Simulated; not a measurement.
# What a change does: single-point calculation on BP

System: BP (P6₃mc, 4 atoms in the cell).
Method of run 1: DFT, PBE, plane waves, PAW, no spin polarisation.

The structure was made by swapping elements on the sites of another compound; it need not be a known phase. Text and figures count atoms from 1; the logs count them from 0 in places.

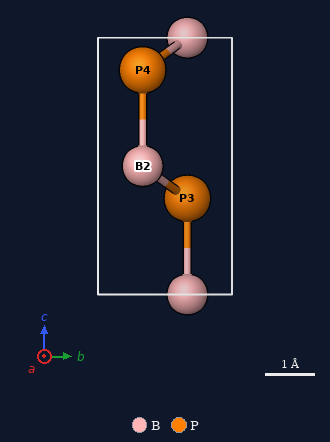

Fig. 1: The input geometry (ball-and-stick view of the cell of the calculation, along the a axis; atoms are numbered from 1 in the order of the input).

**Input, run 1**
```yaml
crystal:
  lattice:
    - [3.2000272384, 0.0, 0.0]
    - [-1.6000136192, 2.7713048812, 0.0]
    - [0.0, 0.0, 5.3061631914]
  atoms:
    - { symbol: B, position: [0.3333333333, 0.6666666667, 0.000386411] }
    - { symbol: B, position: [0.6666666667, 0.3333333333, 0.500386411] }
    - { symbol: P, position: [0.3333333333, 0.6666666667, 0.374613589] }
    - { symbol: P, position: [0.6666666667, 0.3333333333, 0.874613589] }
basis:
  ecutwfc: 420
kpoints:
  mp_grid: { grid: [12, 12, 6], shift: [0.5, 0.5, 0.5] }
hamiltonian:
  xc: pbe
scf:
  occupations: { method: gaussian, width: 0.02 }
  mixing: { preconditioner: ldos }
  initial_density: { chi_scale: 0.3 }
output:
  forces: true
  eigenvalues: true
  stress: true
```

Command:
```bash
dft run input.yaml --threads 1 --pin off --max-ram 2560MiB --backend cpu --events-out ev --progress --plain --runs-dir out
```

Hardware: 1 thread of Intel Xeon (Granite Rapids), 64 GiB of memory available, shared host.

**Output, shortened to warnings, some set-up lines, iterations and results (run 1)**
```
Warning: crystal.symmetry: narrowed to the stabiliser of the k-point mesh — unitary ops 12 → 4; excluded 8 operations that carry a point of the 12×12×6 mesh (shift [0.5, 0.5, 0.5]) off the mesh (the run samples exactly the mesh kpoints.mp_grid names, as under crystal.symmetry.detect: false, and its converged state has the mesh's symmetry, not the crystal's; ε∞, the Born charges and the force …
Basis set: ecut = 420 eV, 917 PW (Γ), exchange–correlation on 48×48×72 points (8 copies of the dense FFT grid, shifted against one another)
Symmetry: 4 space group operations
k-points: 126 of 864 (time reversal used)
Initial density: superposition of atomic densities (chi_scale 0.3, normalization cell, long waves kept (reshape's long-wave potential 0.00 eV rms))
[...]
SCF iter   1: F=—  HF=-1826.365426 eV  |F-HF|=—  |Δ(HF+E_count)|=         —  Δρ=9.34e-2  dr2=4.59e0  ethr=3.10e-3  ⟨swp⟩=6.4  Hψ=10922  notcnv=0
SCF iter   2: F=—  HF=-1826.431957 eV  |F-HF|=—  |Δ(HF+E_count)|=   6.65e-2  Δρ=8.44e-2  dr2=4.45e0  ethr=3.10e-3  ⟨swp⟩=4.6  Hψ=5287  notcnv=0
SCF iter   3: F=—  HF=-1824.862279 eV  |F-HF|=—  |Δ(HF+E_count)|=    1.57e0  Δρ=8.95e-3  dr2=3.85e-2  ethr=3.10e-3  ⟨swp⟩=4.0  Hψ=4046  notcnv=0
SCF iter   4: F=—  HF=-1824.850528 eV  |F-HF|=—  |Δ(HF+E_count)|=   1.18e-2  Δρ=1.67e-3  dr2=6.50e-4  ethr=2.40e-4  ⟨swp⟩=2.9  Hψ=3133  notcnv=0
SCF iter   5: F=—  HF=-1824.850583 eV  |F-HF|=—  |Δ(HF+E_count)|=   5.45e-5  Δρ=9.55e-5  dr2=2.85e-6  ethr=4.06e-6  ⟨swp⟩=2.3  Hψ=2365  notcnv=0
SCF iter   6: F=—  HF=-1824.850583 eV  |F-HF|=—  |Δ(HF+E_count)|=   3.55e-7  Δρ=2.28e-5  dr2=1.19e-7  ethr=6.25e-10  ⟨swp⟩=7.7  Hψ=9366  notcnv=0
SCF iter   7: F=-1824.850583 eV  HF=-1824.850583 eV  |F-HF|=1.52e-10  |Δ(HF+E_count)|=   7.94e-8  Δρ=3.76e-6  dr2=5.00e-9  ethr=6.25e-10  ⟨swp⟩=4.5  Hψ=6019  notcnv=0
SCF 1 converged in 7 iterations: F = -1824.850583 eV  dr2 = 5.00e-9
SCF converged after 7 iterations
Free energy (F): -1824.850583 eV
Harris-Foulkes:  -1824.850583 eV  (|F-HF|=1.52e-10)
Internal energy: -1824.850583 eV  (E = F + TS)
E sigma→0 (E₀):  -1824.850583 eV
Fermi energy:    10.034235 eV
--- Per-component energies (eV) ---
  E_band       = 43.274591
  E_kinetic    = 242.699585
  E_local      = -138.094070  (includes V_loc(G=0)·N_el)
  E_nonlocal   = 89.933078
  E_hartree    = 34.939997
  E_xc         = -189.483283
  E_vxc        = -200.762711  (∫ρ·V_xc dr)
  E_paw        = -1295.885826  (= ΣΔE_a)
  E_vpaw       = -20.381306  (= ΣTr[D̂ρ^β])
  E_aug_tail   = 0.000001  (compensation charges beyond the density's cutoff)
  E_ewald      = -568.960065
  E_smearing   = -0.000000  (= −TS)
  E_closure    = -0.000000  (closes the sum)
  Σ components = -1824.850583   (vs F -1824.850583, Δ=0.00e0)
--- Forces (eV/Å), atoms counted from 1 ---
  atom   1  B     -0.00005331     0.00003078    -0.00159679
  atom   2  B      0.00005331    -0.00003078    -0.00159679
  atom   3  P     -0.00004192     0.00002420     0.00160100
  atom   4  P      0.00004192    -0.00002420     0.00160100
  max |Σ_I F_I| component: 8.41e-6 eV/Å
--- Stress (GPa, compression-positive) ---
       -0.049943       0.001228       0.000000
        0.001228      -0.048526       0.000000
        0.000000       0.000000      -0.045039
  P = ⅓ Tr σ = -0.0478 GPa (-0.478 kbar)
```

The input of run 2 differs as follows (lines with − go, lines with + come):
```diff
-  mp_grid: { grid: [12, 12, 6], shift: [0.5, 0.5, 0.5] }
+  mp_grid: { grid: [12, 12, 6] }
+  band_path: { path: [VBM, CBM], npoints: 2 }
-  mixing: { preconditioner: ldos }
-  initial_density: { chi_scale: 0.3 }
+checkpoint:
+  read: start.run
+  write: ck
+  compress: false
+  write_wavefunctions: false
+  write_every: 100000
```

What does this change do to the results?

The free energy of run 2 is 0.02 meV per atom higher, which comes mainly from the change of mesh; a solver setting shouldn't move a converged energy. The gap on the mesh goes from 1.37 to 1.08 eV. The irreducible k-points go from 126 to 76.

**Output, shortened to warnings, some set-up lines, iterations and results (run 2)**
```
Basis set: ecut = 420 eV, 917 PW (Γ), exchange–correlation on 48×48×72 points (8 copies of the dense FFT grid, shifted against one another)
Symmetry: 12 space group operations
k-points: 76 of 864 (time reversal used)
Initial density: read from a saved state, or passed on in memory by an earlier SCF of this step, an earlier step, the calling program or the single point that the run made first
[...]
SCF iter   1: F=—  HF=-1824.850485 eV  |F-HF|=—  |Δ(HF+E_count)|=         —  Δρ=5.23e-7  dr2=9.10e-11  ethr=3.62e-7  ⟨swp⟩=3.1  Hψ=9474  notcnv=0
SCF iter   2: F=-1824.850485 eV  HF=-1824.850485 eV  |F-HF|=1.86e-11  |Δ(HF+E_count)|=   1.14e-8  Δρ=2.73e-7  dr2=3.34e-11  ethr=1.00e-12  ⟨swp⟩=6.9  Hψ=4572  notcnv=0
SCF 1 converged in 2 iterations: F = -1824.850485 eV  dr2 = 3.34e-11
NSCF: frozen V_eff on 28 k-points
NSCF: frozen V_eff on 28 k-points
NSCF: frozen V_eff on 28 k-points
NSCF: frozen V_eff on 14 k-points
NSCF: frozen V_eff on 12 k-points
NSCF: frozen V_eff on 11 k-points
NSCF: frozen V_eff on 6 k-points
NSCF: frozen V_eff on 6 k-points
NSCF: frozen V_eff on 6 k-points
NSCF: frozen V_eff on 3 k-points
SCF converged after 2 iterations
Free energy (F): -1824.850485 eV
Harris-Foulkes:  -1824.850485 eV  (|F-HF|=1.86e-11)
Internal energy: -1824.850485 eV  (E = F + TS)
E sigma→0 (E₀):  -1824.850485 eV
Fermi energy:    10.005889 eV
--- Per-component energies (eV) ---
  E_band       = 43.275083
  E_kinetic    = 242.700583
  E_local      = -138.094978  (includes V_loc(G=0)·N_el)
  E_nonlocal   = 89.932834
  E_hartree    = 34.940441
  E_xc         = -189.483468
  E_vxc        = -200.762936  (∫ρ·V_xc dr)
  E_paw        = -1295.885835  (= ΣΔE_a)
  E_vpaw       = -20.381331  (= ΣTr[D̂ρ^β])
  E_aug_tail   = 0.000001  (compensation charges beyond the density's cutoff)
  E_ewald      = -568.960065
  E_smearing   = -0.000000  (= −TS)
  E_closure    = -0.000000  (closes the sum)
  Σ components = -1824.850485   (vs F -1824.850485, Δ=0.00e0)
--- Forces (eV/Å), atoms counted from 1 ---
  atom   1  B     -0.00000000    -0.00000000    -0.00169743
  atom   2  B      0.00000000     0.00000000    -0.00169743
  atom   3  P      0.00000000    -0.00000000     0.00169709
  atom   4  P      0.00000000     0.00000000     0.00169709
  max |Σ_I F_I| component: 6.82e-7 eV/Å
--- Stress (GPa, compression-positive) ---
       -0.047254       0.000000       0.000000
        0.000000      -0.047254       0.000000
        0.000000       0.000000      -0.049108
  P = ⅓ Tr σ = -0.0479 GPa (-0.479 kbar)
```

**The two runs side by side**

```csv
quantity,run 1,run 2
outcome,converged,converged
free energy per atom (eV),−456.2126,−456.2126
gap on the mesh (eV),1.37,1.08
pressure (GPa),−0.05,−0.05
largest force (eV/Å),0.002,0.002
irreducible k-points,126,76
plane waves at Γ,917,917
wall time (shared host),4.5 s,3.8 s
```

For run 1: Warnings: the k-point mesh lowers the symmetry that the run can use.
